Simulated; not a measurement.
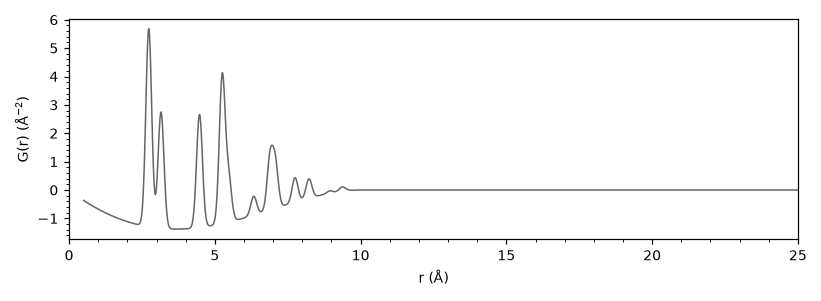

Computed X-ray G(r), with each pair weighted by the product of the atomic numbers (X-ray weights at Q = 0) and a uniform peak width σ = 0.10 Å, for spherical particles of W with the bulk structure: the bulk G(r) is multiplied by the envelope of a sphere of diameter D, 1 − 3r/2D + r³/2D³, with no surface relaxation. The number density is 0.0629 atoms per Å³. Structure used: the end point of a relaxation with DFT r2SCAN, scalar-relativistic, plane waves, PAW.

### How large are the particles?

About 10 Å (1.0 nm): the signal vanishes at r = D, fading from view somewhat earlier.

### Roughly how many atoms does one particle hold?

About 33 (number density 0.0629 Å⁻³ times πD³/6).

Cost: the r2SCAN cell relaxation behind this took 16 s of wall time on one thread (processor not recorded). The program was a development build.
